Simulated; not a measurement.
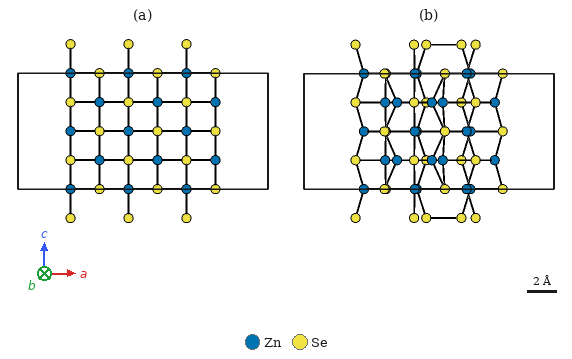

The structure of a wire of composition ZnSe before (left) and after (right) a relaxation, at one scale.

The picture is a ball-and-stick view of the 2 repeat of the cell, with the vacuum cut short (origin shifted), seen along the b axis.

Case: wire along [1 1 0], 20 atoms a period.

These are results of an electronic-structure code, DFT PBE, scalar-relativistic, plane waves, PAW, not measurements.

Input
```yaml
crystal:
  lattice:
    - [19.1, 0.0, 0.0]
    - [0.0, 19.3, 0.0]
    - [0.0, 0.0, 4.05302313]
  atoms:
    - { symbol: Zn, position: [0.553050041, 0.5371233179, 0.0], spin: 0.3 }
    - { symbol: Zn, position: [0.553050041, 0.2401367749, 0.0], spin: 0.3 }
    - { symbol: Se, position: [0.553050041, 0.6113699536, 0.5], spin: 0.3 }
    - { symbol: Se, position: [0.553050041, 0.3143834107, 0.5], spin: 0.3 }
    - { symbol: Zn, position: [0.446949959, 0.6856165893, 0.5], spin: 0.3 }
    - { symbol: Zn, position: [0.446949959, 0.3886300464, 0.5], spin: 0.3 }
    - { symbol: Se, position: [0.2347497952, 0.4628766821, 0.0], spin: 0.3 }
    - { symbol: Se, position: [0.6591501229, 0.7598632251, 0.0], spin: 0.3 }
    - { symbol: Se, position: [0.6591501229, 0.4628766821, 0.0], spin: 0.3 }
    - { symbol: Zn, position: [0.2347497952, 0.3886300464, 0.5], spin: 0.3 }
    - { symbol: Zn, position: [0.6591501229, 0.6856165893, 0.5], spin: 0.3 }
    - { symbol: Zn, position: [0.6591501229, 0.3886300464, 0.5], spin: 0.3 }
    - { symbol: Se, position: [0.446949959, 0.7598632251, 0.0], spin: 0.3 }
    - { symbol: Se, position: [0.446949959, 0.4628766821, 0.0], spin: 0.3 }
    - { symbol: Zn, position: [0.3408498771, 0.5371233179, 0.0], spin: 0.3 }
    - { symbol: Zn, position: [0.3408498771, 0.2401367749, 0.0], spin: 0.3 }
    - { symbol: Zn, position: [0.7652502048, 0.5371233179, 0.0], spin: 0.3 }
    - { symbol: Se, position: [0.3408498771, 0.6113699536, 0.5], spin: 0.3 }
    - { symbol: Se, position: [0.3408498771, 0.3143834107, 0.5], spin: 0.3 }
    - { symbol: Se, position: [0.7652502048, 0.6113699536, 0.5], spin: 0.3 }
basis:
  ecutwfc: 420
kpoints:
  mp_grid: { grid: [1, 1, 8] }
hamiltonian:
  xc: pbe
scf:
  occupations: { method: gaussian, width: 0.05 }
  lower_state_search: "off"
output:
  forces: true
  stress: true
  eigenvalues: true
  populations: true
  write_density: true
  write_potential: true
  elf: true
  volumetric_format: npy
magnetization:
  spin_polarized: true
relax:
  adjacent_minimum: "off"
  f_tol: 0.02
  max_steps: 45
  cell: { fix: [a, b, alpha, beta, gamma], stress_tol: 0.03 }
```

Command:
```bash
dft run input.yaml --threads 4 --pin off --max-ram 11264MiB --backend cpu --events-out ev --progress --plain --runs-dir out
```

Question: Summarise the run.

Answer: The run was cut off at its time limit before the relaxation converged, so the last structure is only a point on the way. After 7 accepted moves (8 points after the start) the energy has fallen by 4.853 eV per cell of the calculation. The largest force component goes from 1.5 to 0.39 eV/Å. The line search rejected the trial step at point 7 of the run, counted from 0. The atom that moves furthest relative to the centre of the atoms is Se13 (0.84 Å). Largest moves by element: Se 0.84 Å, Zn 0.82 Å. Along the periodic axis the drawn cell goes c 8.106 → 8.078 Å (−0.3 %). Among the contacts that change: Zn2–Zn16 4.053 → 2.435 Å, Se8–Se13 4.053 → 2.460 Å, Se14–Zn15 2.482 → 2.676 Å, Se4–Zn6 2.482 → 2.606 Å. New near contacts form, among them: Se8–Se13 (4.05 → 2.46 Å). Bond angles that change, for instance: Zn6–Se19–Zn16 109.5° → 88.4°, Zn6–Se19–Zn10 109.5° → 90.4°, Zn1–Se9–Zn12 109.5° → 91.0°. The program noted that the starting moments weren't kept.

Timing: the PBE cell relaxation behind this (20 atoms in its input) was stopped at its time limit after 39 min of wall time on 4 threads of Arm Neoverse V1, with a peak memory of 5.5 GiB. The host was shared, and the program was a development build.
